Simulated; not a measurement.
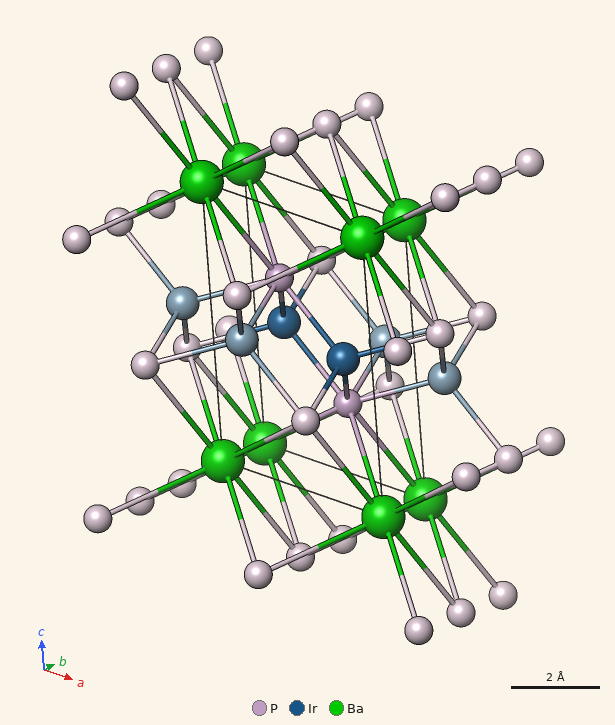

Shown here is a ball-and-stick view of the crystal, taken slightly off an axis. Atoms at the boundary of the cell (the run's own, in a reduced setting) (the box) are drawn once for each face, edge or corner they touch. Atoms outside the box are added where they are bonded to one inside, in fainter colours.

```
CELL_PARAMETERS angstrom
0.00000 -3.95750 0.00000
3.95750 0.00000 0.00000
-1.97875 1.97875 6.30432
ATOMIC_POSITIONS crystal
P 0.35230 0.35230 0.70460
P 0.64770 0.64770 0.29540
Ir 0.75000 0.25000 0.50000
Ir 0.25000 0.75000 0.50000
Ba 0.00000 0.00000 0.00000
```

Theory: DFT, PAW plane waves, r2SCAN. Numerical settings: 500 eV cutoff, k-points about 0.20 Å⁻¹ apart, Fermi-Dirac smearing of 0.11 eV, no spin polarisation.

**What are the atomic charges by Bader's partition?**

Ba +1.30 e; P -0.28 e; Ir -0.37 e.

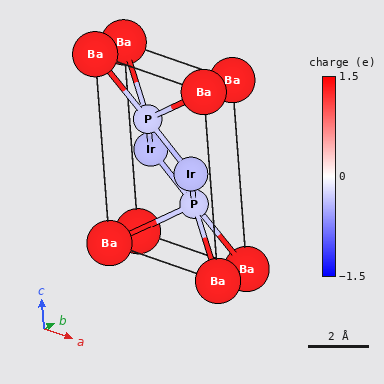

The atoms coloured by those charges.

Note that this is a structure as deposited in the Crystallography Open Database, scaled to 100.9 % of the listed volume, and that it hasn't been relaxed. The program was used for an electronic-structure calculation on it.

The run behind this (5 atoms in its input) took 1.7 min (wall time) on one thread of Intel Xeon Platinum 8488C (Sapphire Rapids). Launch command: `dft run input.yaml --threads 1 --pin off --max-ram 2560MiB --backend cpu --events-out ev --progress --plain --runs-dir out`. The host was shared with other jobs. The program was a development build.
